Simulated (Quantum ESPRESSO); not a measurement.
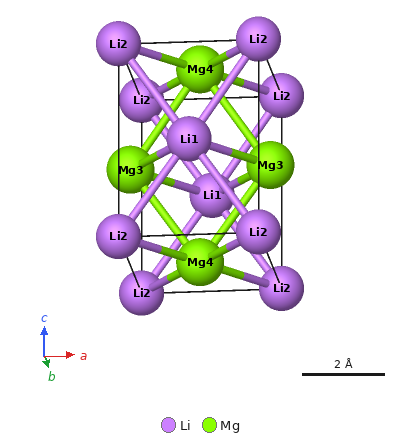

Fig. 1: The structure (ball-and-stick view of the cell of the calculation, seen at an oblique angle; atoms are numbered from 1 in the order of the input). An atom can appear more than once, as a periodic image. Near neighbours in the periodic cell (some may lie outside the picture): Li has 4 Li at 2.99 to 3.02 Å and 4 Mg at 2.97 to 3.01 Å; Mg has 4 Li at 2.97 to 3.01 Å and 4 Mg at 2.97 to 3.05 Å.

## Run report: LiMg, projected density-of-states run (part 1 of 3)

The run: projected density-of-states run of LiMg (4 atoms in the cell). Method and program: Kohn-Sham DFT of a periodic cell, optB86b-vdW, JTH 2.0 LDA, no spin polarisation (Quantum ESPRESSO 7.5).

The structure derives from a Materials Project entry.

The input
```
&CONTROL
  calculation = 'scf'
  prefix = 'pwscf'
  outdir = './tmp'
  pseudo_dir = './pseudo'
  tprnfor = .true.
  tstress = .true.
  disk_io = 'low'
/
&SYSTEM
  ibrav = 0
  nat = 4
  ntyp = 2
  ecutwfc = 36
  ecutrho = 216
  nbnd = 20
  input_dft = 'vdw-df-ob86'
  occupations = 'smearing'
  smearing = 'fd'
  degauss = 0.00367493
/
&ELECTRONS
  conv_thr = 8d-10
  electron_maxstep = 120
  mixing_beta = 0.5
/
ATOMIC_SPECIES
Li     6.9400 Li.LDA_PW-JTH.UPF
Mg    24.3050 Mg.LDA_PW-JTH.UPF
CELL_PARAMETERS angstrom
  -3.4492362000    0.0000000000    0.0000000000
   0.0000000000    0.0000000000    4.8884131000
   0.0000000000    4.9238970200    0.0000000000
ATOMIC_POSITIONS crystal
Li     0.5015739600    0.0038518400    0.4984982200
Li     0.9984260400    0.9961481600    0.0015017800
Mg     0.0013620400    0.4996024600    0.4957610000
Mg     0.4986379600    0.5003975400    0.0042390000
K_POINTS automatic
7 5 5 0 0 0
```

File nscf.in
```
&CONTROL
  calculation = 'nscf'
  prefix = 'pwscf'
  outdir = './tmp'
  pseudo_dir = './pseudo'
  disk_io = 'low'
/
&SYSTEM
  ibrav = 0
  nat = 4
  ntyp = 2
  ecutwfc = 36
  ecutrho = 216
  nbnd = 20
  input_dft = 'vdw-df-ob86'
  occupations = 'tetrahedra_opt'
/
&ELECTRONS
  conv_thr = 1d-08
  electron_maxstep = 120
  mixing_beta = 0.5
/
ATOMIC_SPECIES
Li     6.9400 Li.LDA_PW-JTH.UPF
Mg    24.3050 Mg.LDA_PW-JTH.UPF
CELL_PARAMETERS angstrom
  -3.4492362000    0.0000000000    0.0000000000
   0.0000000000    0.0000000000    4.8884131000
   0.0000000000    4.9238970200    0.0000000000
ATOMIC_POSITIONS crystal
Li     0.5015739600    0.0038518400    0.4984982200
Li     0.9984260400    0.9961481600    0.0015017800
Mg     0.0013620400    0.4996024600    0.4957610000
Mg     0.4986379600    0.5003975400    0.0042390000
K_POINTS automatic
11 8 8 0 0 0
```

File projwfc.in
```
&PROJWFC
  prefix = 'pwscf'
  outdir = './tmp'
  filpdos = 'p'
  Emin = -11
  Emax = 14
  DeltaE = 0.05
/
```

Command:
```bash
OMP_NUM_THREADS=1 pw.x -in pw.in > pw.out
OMP_NUM_THREADS=1 pw.x -in nscf.in > nscf.out
OMP_NUM_THREADS=1 projwfc.x -in projwfc.in > projwfc.out
```

Output
```
This program is part of the open-source Quantum ESPRESSO suite
     for quantum simulation of materials; please cite
         "P. Giannozzi et al., J. Phys.:Condens. Matter 21 395502 (2009);
         "P. Giannozzi et al., J. Phys.:Condens. Matter 29 465901 (2017);
         "P. Giannozzi et al., J. Chem. Phys. 152 154105 (2020);
          URL
     in publications or presentations arising from this work. More details at

     file Li.LDA_PW-JTH.UPF: wavefunction(s)  1S 2S 0S 2P 0P renormalized
     file Mg.LDA_PW-JTH.UPF: wavefunction(s)  3P renormalized

     IMPORTANT: XC functional enforced from input :
     Exchange-correlation= VDW-DF-OB86
                           (   1   4  24   0   1   0   0)
     Any further DFT definition will be discarded
     Please, verify this is what you really want

     Message from routine setup:
     using ibrav=0 with symmetry is DISCOURAGED, use correct ibrav instead

     G-vector sticks info
     --------------------
     sticks:   dense  smooth     PW     G-vecs:    dense   smooth      PW
     Sum        1037     695    203                30059    16401    2713

     Using Slab Decomposition

     bravais-lattice index     =            0
     lattice parameter (alat)  =       6.5181  a.u.
     unit-cell volume          =     560.2687 (a.u.)^3
     number of atoms/cell      =            4
     number of atomic types    =            2
     number of electrons       =        26.00
     number of Kohn-Sham states=           20
     kinetic-energy cutoff     =      36.0000  Ry
     charge density cutoff     =     216.0000  Ry
     scf convergence threshold =      8.0E-10
     mixing beta               =       0.5000
     number of iterations used =            8  plain     mixing
     Exchange-correlation= VDW-DF-OB86
                           (   1   4  24   0   1   0   0)

     celldm(1)=   6.518112  celldm(2)=   0.000000  celldm(3)=   0.000000
     celldm(4)=   0.000000  celldm(5)=   0.000000  celldm(6)=   0.000000

     crystal axes: (cart. coord. in units of alat)
               a(1) = (  -1.000000   0.000000   0.000000 )
               a(2) = (   0.000000   0.000000   1.417245 )
               a(3) = (   0.000000   1.427533   0.000000 )

     reciprocal axes: (cart. coord. in units 2 pi/alat)
               b(1) = ( -1.000000  0.000000  0.000000 )
               b(2) = (  0.000000 -0.000000  0.705594 )
               b(3) = (  0.000000  0.700509 -0.000000 )

     PseudoPot. # 1 for Li read from file:
     Li.LDA_PW-JTH.UPF
     Pseudo is Projector augmented-wave + core cor, Zval =  3.0
     Generated using ATOMPAW code
     Shape of augmentation charge: BESSEL
     Using radial grid of  865 points,  5 beta functions with:
                l(1) =   0
                l(2) =   0
                l(3) =   0
                l(4) =   1
                l(5) =   1
     Q(r) pseudized with 0 coefficients

     PseudoPot. # 2 for Mg read from file:
     Mg.LDA_PW-JTH.UPF
     Pseudo is Projector augmented-wave + core cor, Zval = 10.0
     Generated using ATOMPAW code
     Shape of augmentation charge: SINC**2
     Using radial grid of  976 points,  4 beta functions with:
                l(1) =   0
                l(2) =   0
                l(3) =   1
                l(4) =   1
     Q(r) pseudized with 0 coefficients

     atomic species   valence    mass     pseudopotential
     Li                3.00     6.94000     Li( 1.00)
     Mg               10.00    24.30500     Mg( 1.00)

      2 Sym. Ops., with inversion, found ( 1 have fractional translation)

   Cartesian axes

     site n.     atom                  positions (alat units)
         1        Li     tau(   1) = (  -0.5015740   0.7116224   0.0054590  )
         2        Li     tau(   2) = (  -0.9984260   0.0021438   1.4117861  )
         3        Mg     tau(   3) = (  -0.0013620   0.7077150   0.7080591  )
         4        Mg     tau(   4) = (  -0.4986380   0.0060513   0.7091860  )

     number of k points=    88  Fermi-Dirac smearing, width (Ry)=  0.0037
                       cart. coord. in units 2pi/alat
        k(    1) = (   0.0000000   0.0000000   0.0000000), wk =   0.0114286
        k(    2) = (   0.0000000   0.1401019   0.0000000), wk =   0.0228571
        k(    3) = (   0.0000000   0.2802038   0.0000000), wk =   0.0228571
        k(    4) = (   0.0000000   0.0000000   0.1411189), wk =   0.0228571
        k(    5) = (   0.0000000   0.1401019   0.1411189), wk =   0.0228571
        k(    6) = (   0.0000000   0.2802038   0.1411189), wk =   0.0228571
        k(    7) = (   0.0000000   0.0000000   0.2822377), wk =   0.0228571
        k(    8) = (   0.0000000   0.1401019   0.2822377), wk =   0.0228571
        k(    9) = (   0.0000000   0.2802038   0.2822377), wk =   0.0228571
        k(   10) = (  -0.1428571   0.0000000   0.0000000), wk =   0.0228571
        k(   11) = (  -0.1428571   0.1401019   0.0000000), wk =   0.0228571
        k(   12) = (  -0.1428571   0.2802038   0.0000000), wk =   0.0228571
        k(   13) = (  -0.1428571   0.0000000   0.1411189), wk =   0.0228571
        k(   14) = (  -0.1428571   0.1401019   0.1411189), wk =   0.0228571
        k(   15) = (  -0.1428571   0.2802038   0.1411189), wk =   0.0228571
        k(   16) = (  -0.1428571   0.0000000   0.2822377), wk =   0.0228571
        k(   17) = (  -0.1428571   0.1401019   0.2822377), wk =   0.0228571
        k(   18) = (  -0.1428571   0.2802038   0.2822377), wk =   0.0228571
        k(   19) = (  -0.2857143   0.0000000   0.0000000), wk =   0.0228571
        k(   20) = (  -0.2857143   0.1401019   0.0000000), wk =   0.0228571
        k(   21) = (  -0.2857143   0.2802038   0.0000000), wk =   0.0228571
        k(   22) = (  -0.2857143   0.0000000   0.1411189), wk =   0.0228571
        k(   23) = (  -0.2857143   0.1401019   0.1411189), wk =   0.0228571
        k(   24) = (  -0.2857143   0.2802038   0.1411189), wk =   0.0228571
        k(   25) = (  -0.2857143   0.0000000   0.2822377), wk =   0.0228571
        k(   26) = (  -0.2857143   0.1401019   0.2822377), wk =   0.0228571
        k(   27) = (  -0.2857143   0.2802038   0.2822377), wk =   0.0228571
        k(   28) = (  -0.4285714   0.0000000   0.0000000), wk =   0.0228571
        k(   29) = (  -0.4285714   0.1401019   0.0000000), wk =   0.0228571
        k(   30) = (  -0.4285714   0.2802038   0.0000000), wk =   0.0228571
        k(   31) = (  -0.4285714   0.0000000   0.1411189), wk =   0.0228571
        k(   32) = (  -0.4285714   0.1401019   0.1411189), wk =   0.0228571
        k(   33) = (  -0.4285714   0.2802038   0.1411189), wk =   0.0228571
        k(   34) = (  -0.4285714   0.0000000   0.2822377), wk =   0.0228571
        k(   35) = (  -0.4285714   0.1401019   0.2822377), wk =   0.0228571
        k(   36) = (  -0.4285714   0.2802038   0.2822377), wk =   0.0228571
        k(   37) = (   0.0000000   0.1401019  -0.1411189), wk =   0.0228571
        k(   38) = (   0.0000000   0.2802038  -0.1411189), wk =   0.0228571
        k(   39) = (   0.0000000   0.1401019  -0.2822377), wk =   0.0228571
        k(   40) = (   0.0000000   0.2802038  -0.2822377), wk =   0.0228571
        k(   41) = (   0.1428571   0.1401019   0.0000000), wk =   0.0228571
        k(   42) = (   0.1428571   0.2802038   0.0000000), wk =   0.0228571
        k(   43) = (  -0.1428571   0.0000000  -0.1411189), wk =   0.0228571
        k(   44) = (   0.1428571   0.1401019  -0.1411189), wk =   0.0228571
        k(   45) = (  -0.1428571  -0.1401019  -0.1411189), wk =   0.0228571
        k(   46) = (   0.1428571  -0.1401019   0.1411189), wk =   0.0228571
        k(   47) = (   0.1428571   0.2802038  -0.1411189), wk =   0.0228571
        k(   48) = (  -0.1428571  -0.2802038  -0.1411189), wk =   0.0228571
        k(   49) = (   0.1428571  -0.2802038   0.1411189), wk =   0.0228571
        k(   50) = (  -0.1428571   0.0000000  -0.2822377), wk =   0.0228571
        k(   51) = (   0.1428571   0.1401019  -0.2822377), wk =   0.0228571
        k(   52) = (  -0.1428571  -0.1401019  -0.2822377), wk =   0.0228571
        k(   53) = (   0.1428571  -0.1401019   0.2822377), wk =   0.0228571
        k(   54) = (   0.1428571   0.2802038  -0.2822377), wk =   0.0228571
        k(   55) = (  -0.1428571  -0.2802038  -0.2822377), wk =   0.0228571
        k(   56) = (   0.1428571  -0.2802038   0.2822377), wk =   0.0228571
        k(   57) = (   0.2857143   0.1401019   0.0000000), wk =   0.0228571
        k(   58) = (   0.2857143   0.2802038   0.0000000), wk =   0.0228571
        k(   59) = (  -0.2857143   0.0000000  -0.1411189), wk =   0.0228571
        k(   60) = (   0.2857143   0.1401019  -0.1411189), wk =   0.0228571
        k(   61) = (  -0.2857143  -0.1401019  -0.1411189), wk =   0.0228571
        k(   62) = (   0.2857143  -0.1401019   0.1411189), wk =   0.0228571
        k(   63) = (   0.2857143   0.2802038  -0.1411189), wk =   0.0228571
        k(   64) = (  -0.2857143  -0.2802038  -0.1411189), wk =   0.0228571
        k(   65) = (   0.2857143  -0.2802038   0.1411189), wk =   0.0228571
        k(   66) = (  -0.2857143   0.0000000  -0.2822377), wk =   0.0228571
        k(   67) = (   0.2857143   0.1401019  -0.2822377), wk =   0.0228571
        k(   68) = (  -0.2857143  -0.1401019  -0.2822377), wk =   0.0228571
        k(   69) = (   0.2857143  -0.1401019   0.2822377), wk =   0.0228571
        k(   70) = (   0.2857143   0.2802038  -0.2822377), wk =   0.0228571
        k(   71) = (  -0.2857143  -0.2802038  -0.2822377), wk =   0.0228571
        k(   72) = (   0.2857143  -0.2802038   0.2822377), wk =   0.0228571
        k(   73) = (   0.4285714   0.1401019   0.0000000), wk =   0.0228571
        k(   74) = (   0.4285714   0.2802038   0.0000000), wk =   0.0228571
        k(   75) = (  -0.4285714   0.0000000  -0.1411189), wk =   0.0228571
        k(   76) = (   0.4285714   0.1401019  -0.1411189), wk =   0.0228571
        k(   77) = (  -0.4285714  -0.1401019  -0.1411189), wk =   0.0228571
        k(   78) = (   0.4285714  -0.1401019   0.1411189), wk =   0.0228571
        k(   79) = (   0.4285714   0.2802038  -0.1411189), wk =   0.0228571
        k(   80) = (  -0.4285714  -0.2802038  -0.1411189), wk =   0.0228571
        k(   81) = (   0.4285714  -0.2802038   0.1411189), wk =   0.0228571
        k(   82) = (  -0.4285714   0.0000000  -0.2822377), wk =   0.0228571
        k(   83) = (   0.4285714   0.1401019  -0.2822377), wk =   0.0228571
        k(   84) = (  -0.4285714  -0.1401019  -0.2822377), wk =   0.0228571
        k(   85) = (   0.4285714  -0.1401019   0.2822377), wk =   0.0228571
        k(   86) = (   0.4285714   0.2802038  -0.2822377), wk =   0.0228571
        k(   87) = (  -0.4285714  -0.2802038  -0.2822377), wk =   0.0228571
        k(   88) = (   0.4285714  -0.2802038   0.2822377), wk =   0.0228571

     Dense  grid:    30059 G-vectors     FFT dimensions: (  32,  45,  48)

     Smooth grid:    16401 G-vectors     FFT dimensions: (  30,  36,  36)

     Initial potential from superposition of free atoms

     starting charge      25.9889, renormalised to      26.0000

     %%%%%%%%%%%%%%%%%%%%%%%%%%%%%%%%%%%%%%%%%%%%%%%%%%%%%%%%%%%%%%%%%%%%%%%%
     %                                                                      %
     % You are using vdW-DF, which was implemented by the Thonhauser group. %
     % Please cite the following two papers that made this development      %
     % possible and the two reviews that describe the various versions:     %
     %                                                                      %
     %   T. Thonhauser et al., PRL 115, 136402 (2015).                      %
     %   T. Thonhauser et al., PRB 76, 125112 (2007).                       %
     %   K. Berland et al., Rep. Prog. Phys. 78, 066501 (2015).             %
     %   D.C. Langreth et al., J. Phys.: Condens. Matter 21, 084203 (2009). %
     %                                                                      %
     % If you are calculating stress with vdW-DF, please also cite:         %
     %                                                                      %
     %   R. Sabatini et al., J. Phys.: Condens. Matter 24, 424209 (2012).   %
     %                                                                      %
     %%%%%%%%%%%%%%%%%%%%%%%%%%%%%%%%%%%%%%%%%%%%%%%%%%%%%%%%%%%%%%%%%%%%%%%%

     %%%%%%%%%%%%%%%%%%%%%%%%%%%%%%%%%%%%%%%%%%%%%%%%%%%%%%%%%%%%%%%%%%%%%%%%
     %                                                                      %
     %  vdW-DF NEWS:                                                        %
     %                                                                      %
     %  * vdW-DF3 is now available. DOI: 10.1021/acs.jctc.0c00471           %
     %    use with input_dft = 'vdW-DF3-opt1' or 'vdW-DF3-opt2'             %
     %                                                                      %
     %  * Unscreened and range-separated hybrid vdW-DF-cx functionals       %
     %    DOI: 10.1063/1.4986522 and 10.1088/1361-648X/ac2ad2               %
     %    use with input_dft = 'vdW-DF-cx0'    and 'vdW-DF-ahcx'            %
     %  * Unscreened and range-separated hybrid vdW-DF2-b86r functionals    %
     %    DOI: 10.1063/1.4986522 and DOI: 10.1103/PhysRevX.12.041003        %
     %    use with input_dft = 'vdW-DF2-br0' and 'vdW-DF2-ahbr'             %
     %                                                                      %
     %%%%%%%%%%%%%%%%%%%%%%%%%%%%%%%%%%%%%%%%%%%%%%%%%%%%%%%%%%%%%%%%%%%%%%%%
```

Time and hardware: the Quantum ESPRESSO run behind this (4 atoms in its input) took 4.3 min of wall time on one thread of Intel Xeon 6975P-C (Granite Rapids). The host was shared, so the time is rough.
